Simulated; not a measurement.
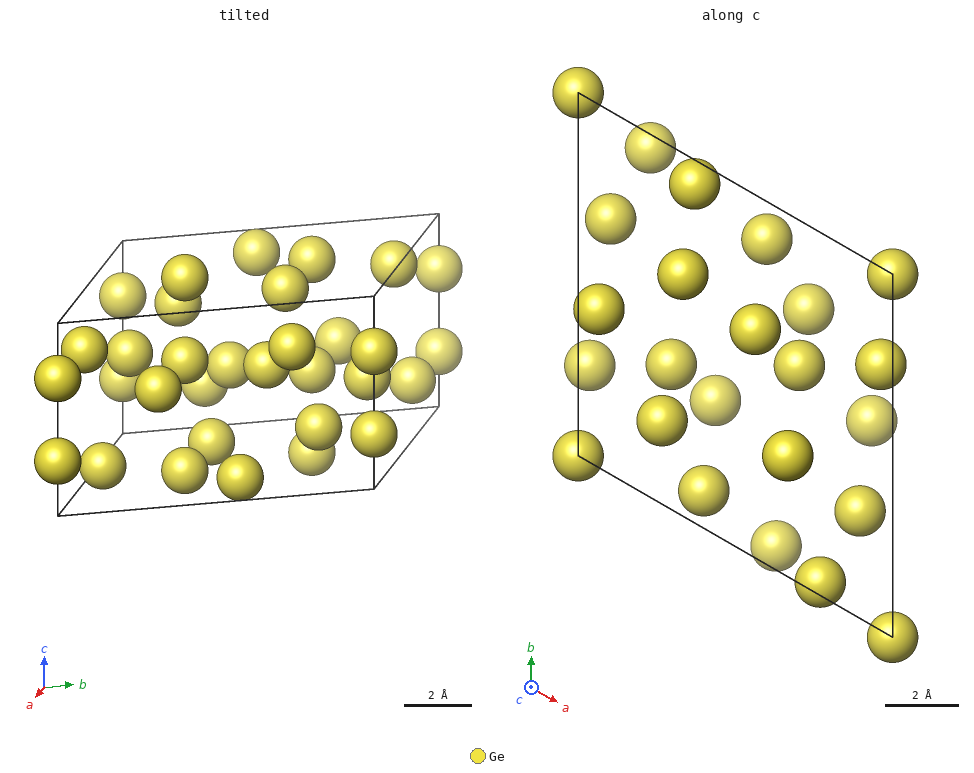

Spheres-only model, viewed slightly off an axis and along the c axis. Lines trace the edges of the conventional unit cell.

The cell is given by a = 10.01 Å, b = 10.01 Å, c = 5.97 Å, α = 90.00°, β = 90.00°, γ = 120.00°.

**How many atoms does the box hold, once sharing is allowed for?**

24 (germanium), counting shared atoms by their share.

**State the lattice type.**

Rhombohedral (trigonal R) lattice; the crystal system is trigonal.

Origin of the cell: a structure listed in the Materials Project. The final geometry of a relaxation with DFT PBE, scalar-relativistic, plane waves, PAW is shown.

Cost: the PBE cell relaxation behind this (8 atoms in its input) took 46 s on 2 threads of AMD EPYC 7R43 (Zen 3), with a peak memory of 0.77 GiB. The host was shared, and the program was a development build.
